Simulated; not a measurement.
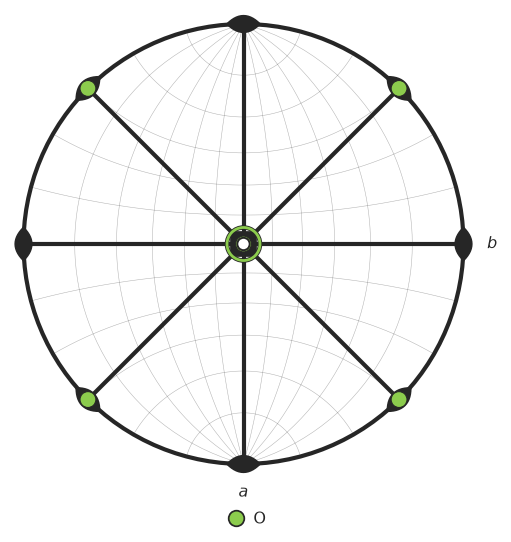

Directions from one zinc atom at (0, 0, 0) to its bonded neighbours, in stereographic projection down c (filled: above the plane of the page or in it, open: below). Crystal: Mg₃ZnO₄, the input geometry of an electronic-structure calculation (not necessarily at equilibrium). The drawing is computed from the coordinates (standard cell, symmetry found to 0.002 Å).

Neighbours are counted up to 2.29 Å for O; other elements are left out. The symmetry elements of the site are drawn in: heavy lines are mirror planes (a heavy rim: a mirror in the plane of the page); lens, triangle, square and hexagon are 2-, 3-, 4- and 6-fold axes, a lens in an open square is −4, a triangle in an open hexagon −6; thin dashed diameters join the ends of axes that lie in the page; a small open circle marks inversion.

```
CELL_PARAMETERS angstrom
3.02388 0.00000 0.00000
0.00000 3.02388 0.00000
0.00000 0.00000 8.54467
ATOMIC_POSITIONS crystal
Mg 0.50000 0.50000 0.75048
Mg 0.00000 0.00000 0.50000
Mg 0.50000 0.50000 0.24952
Zn 0.00000 0.00000 0.00000
O 0.00000 0.00000 0.25282
O 0.50000 0.50000 0.00000
O 0.00000 0.00000 0.74718
O 0.50000 0.50000 0.50000
```

How many neighbours are there, and at what angles?

Answer. 6: 4 O at 2.14 Å, 2 O at 2.16 Å. Angles between bonds: 90° (12×), 180° (3×).

What is the site's symmetry in the crystal?

Answer. Point group 4/mmm (D4h), order 16: one fourfold axis, four twofold axes, five mirror planes, an inversion centre. In P4/mmm (No. 123) this is Wyckoff position 1a.

Run time: the PBE single point behind this (8 atoms in its input) needed 3.2 s on 2 threads of Intel Xeon Platinum 8488C (Sapphire Rapids), with a peak memory of 0.51 GiB. Launch command: `dft run input.yaml --threads 2 --pin off --max-ram 5120MiB --backend cpu --events-out ev --progress --plain --runs-dir out`. The host was shared, and the program was a development build.
